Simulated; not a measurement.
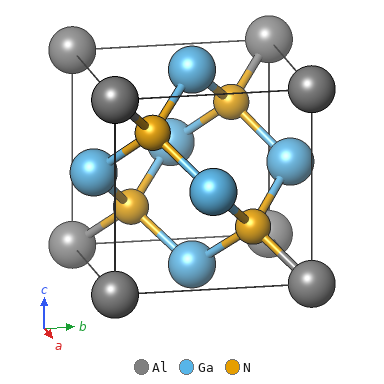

System: AlGa₃N₄, space group P-43m (No. 215). The picture shows the conventional cell.

Input of the run:
```
crystal:
  lattice:
    - [4.4971598394, 0.0, 0.0]
    - [0.0, 4.4971598394, 0.0]
    - [0.0, 0.0, 4.4971598394]
  atoms:
    - { symbol: Al, position: [0.0, 0.0, 0.0] }
    - { symbol: Ga, position: [0.5, 0.5, 0.0] }
    - { symbol: Ga, position: [0.5, 0.0, 0.5] }
    - { symbol: Ga, position: [0.0, 0.5, 0.5] }
    - { symbol: "N", position: [0.7550237168, 0.7550237168, 0.2449762832] }
    - { symbol: "N", position: [0.7550237168, 0.2449762832, 0.7550237168] }
    - { symbol: "N", position: [0.2449762832, 0.7550237168, 0.7550237168] }
    - { symbol: "N", position: [0.2449762832, 0.2449762832, 0.2449762832] }
basis:
  ecutwfc: 420
kpoints:
  mp_grid: { grid: [6, 6, 6] }
hamiltonian:
  xc: pbesol
scf:
  occupations: { method: fixed }
output:
  eigenvalues: true
phonons:
  method: dfpt
  dielectric: true
  rigid_motions: translations
  eigenvectors: true
```

Run as:
```bash
dft run input.yaml --threads 2 --pin off --max-ram 6144MiB --backend cpu --events-out ev --progress --plain --runs-dir out
```

Calculation: harmonic phonon frequencies at the zone centre with atoms at rest in the given cell, without the long-range term of polar modes, the three translations left out, imaginary frequencies are negative; plane waves with PAW datasets, Γ-centred k mesh. Level: PBEsol, no spin polarisation.

| setting | value |
| --- | --- |
| wave cutoff | 420 eV |
| k mesh | 6×6×6 |
| occupations | fixed |
| volume relative to the relaxed cell | 1.02 |
| phonon method | linear response |

Describe the result: the zone-centre optical phonon frequencies (the three acoustic modes are left out).

No frequency is imaginary, so the structure is stable to these displacements (zone-boundary modes weren't tested here). The highest mode lies at 675.3 cm⁻¹ (without the field of polar modes). The optical modes lie at 188.0 (×3), 230.8 (×3), 401.7 (×3), 543.7 (×3), 576.5 (×3), 630.4 (×3), 654.3 (×2), 675.3 cm⁻¹.

| frequency (cm⁻¹) |
| --- |
| 188.0 |
| 188.0 |
| 188.0 |
| 230.8 |
| 230.8 |
| 230.8 |
| 401.7 |
| 401.7 |
| 401.7 |
| 543.7 |
| 543.7 |
| 543.7 |
| 576.5 |
| 576.5 |
| 576.5 |
| 630.4 |
| 630.4 |
| 630.4 |
| 654.3 |
| 654.3 |
| 675.3 |

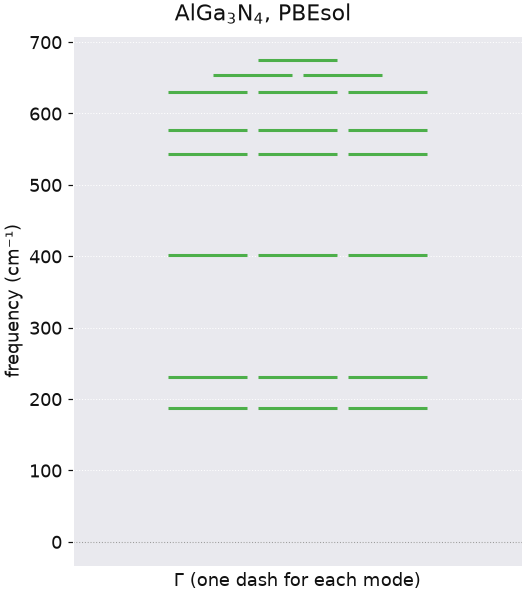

Note: response not fully shown to be converged on the k mesh.

Run time: the PBEsol phonon run behind this took 98 s of wall time on 2 threads of Intel Xeon 6975P-C (Granite Rapids), with a peak memory of 1.9 GiB. The host was shared with other jobs. The program was a development build.
